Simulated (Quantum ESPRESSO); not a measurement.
**A series of single points on AlN**

System: AlN (F-43m, 2 atoms in the cell).
Method: Kohn-Sham DFT of a periodic cell, rev-vdW-DF2, PseudoDojo 0.4.1 SR PBE standard, no spin polarisation (Quantum ESPRESSO 7.5).

The 7 runs differ only in the geometry, by an even scaling of the cell at fixed fractional positions. The structure derives from a Materials Project entry.

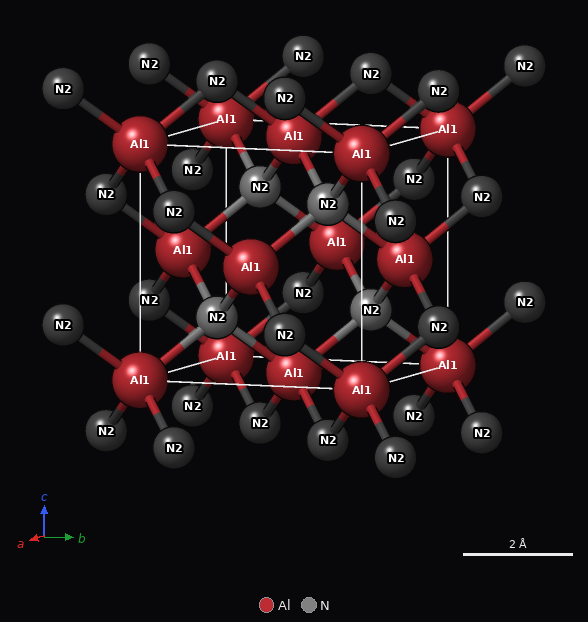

Figure 1. The structure of run 4 (ball-and-stick view of the cell 4 times as large as that of the calculation, set on its symmetry axes, seen slightly off an axis; neighbours outside the cell are drawn fainter; atoms are numbered from 1 in the order of the input).

## Input of run 4
```
&CONTROL
  calculation = 'scf'
  prefix = 'pwscf'
  outdir = './tmp'
  pseudo_dir = './pseudo'
  tprnfor = .true.
  tstress = .true.
  disk_io = 'nowf'
/
&SYSTEM
  ibrav = 0
  nat = 2
  ntyp = 2
  ecutwfc = 84
  nbnd = 9
  input_dft = 'vdw-df2-b86r'
  occupations = 'smearing'
  smearing = 'fd'
  degauss = 0.00367493
/
&ELECTRONS
  conv_thr = 4d-10
  electron_maxstep = 120
  mixing_beta = 0.5
/
ATOMIC_SPECIES
Al    26.9815 Al.upf
N     14.0070 N.upf
CELL_PARAMETERS angstrom
   0.0000000000    2.1839935596    2.1839935596
   2.1839935596    0.0000000000    2.1839935596
   2.1839935596    2.1839935596    0.0000000000
ATOMIC_POSITIONS crystal
Al     0.0000000000    0.0000000000    0.0000000000
N      0.2500000000    0.2500000000    0.2500000000
K_POINTS automatic
10 10 10 0 0 0
```

Command:
```bash
OMP_NUM_THREADS=1 pw.x -in pw.in > pw.out
```

Lattice vectors (Å) and fractional positions of run 4:
```
   0.000000    2.183994    2.183994
   2.183994    0.000000    2.183994
   2.183994    2.183994    0.000000
Al  0.000000  0.000000  0.000000
N   0.250000  0.250000  0.250000
```

Run 3 differs from it as follows:
```diff
-   0.0000000000    2.1839935596    2.1839935596
-   2.1839935596    0.0000000000    2.1839935596
-   2.1839935596    2.1839935596    0.0000000000
+   0.0000000000    2.1693354430    2.1693354430
+   2.1693354430    0.0000000000    2.1693354430
+   2.1693354430    2.1693354430    0.0000000000
```

## Results, with one run withheld

```tsv
run	volume per atom (Å³)	free energy per atom, from the lowest run given (meV)	pressure (GPa)	gap on the mesh (eV)
1	9.792	46.93	18.96	3.39
2	10.001	25.82	13.58	3.38
3	10.209	?	?	?
4	10.417	2.94	4.29	3.36
5	10.626	0.00	0.28	3.35
6	10.834	2.04	−3.37	3.34
7	11.042	8.59	−6.67	3.33
```

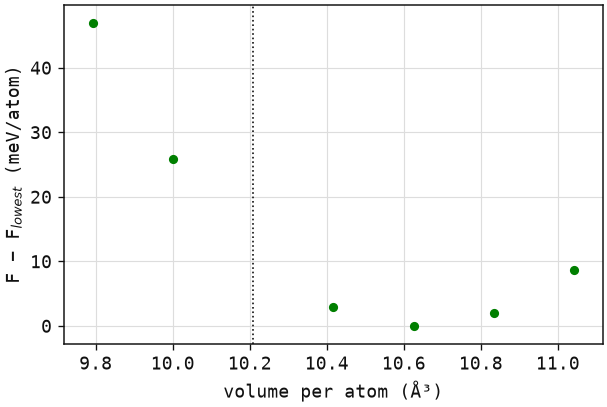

Figure 2. Free energy per atom of the runs given; the dotted line marks run 3.

What should run 3 give?

A cubic polynomial in V^(−2/3) (the Birch–Murnaghan form), fitted to the 6 runs given, misses them by at most 0.02 meV per atom. With x = V^(−2/3) − 0.20940 Å⁻², it reads F = 2.4692 + 1837.5 x + 3.3848e+05 x² − 2.0566e+05 x³ (meV per atom). At run 3 it gives 11.38 meV per atom, and the run itself gives 11.36. The slope of the fit gives a pressure −dF/dV of 8.73 GPa there, and the run prints 8.71 GPa. The fit has its minimum at 10.642 Å³ per atom, where V d²F/dV² gives 194 GPa: the bulk modulus at this level, since symmetry fixes the shape and the positions. The gap on the mesh goes, without turning, from 3.39 eV in run 1 to 3.33 eV in run 7; run 3 has 3.37 eV. These are gaps of this functional on this mesh, which can miss the band edges; they aren't the measured gap.

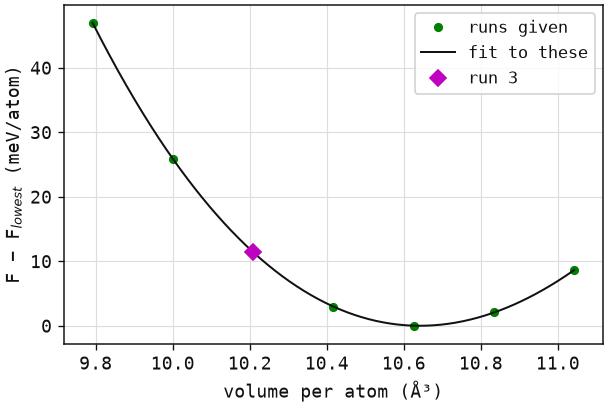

Figure 3. The fit and the withheld run.

## Some lines of the output (run 3)
```
[...]
     total energy              =     -25.45861632 Ry
     total energy              =     -25.62491081 Ry
     total energy              =     -25.63639563 Ry
     total energy              =     -25.63697508 Ry
     total energy              =     -25.63699854 Ry
     total energy              =     -25.63702727 Ry
     total energy              =     -25.63703479 Ry
     total energy              =     -25.63703507 Ry
     total energy              =     -25.63703518 Ry
     the Fermi energy is     8.9119 ev
!    total energy              =     -25.63703519 Ry
     The total energy is F=E-TS. E is the sum of the following terms:
     Computing stress (Cartesian axis) and pressure
          total   stress  (Ry/bohr**3)                   (kbar)     P=       87.14
```

Notes: Also noted for this run: potentials made for another functional. Points of doubt noted for this run: potentials made for another functional.

Timing: 7 timed runs behind this (rev-vdW-DF2 single point; inputs of 2 atoms) needed 65 to 69 s of wall time each (median 68 s), on one thread of Arm Neoverse V2. The hosts were shared with other jobs.
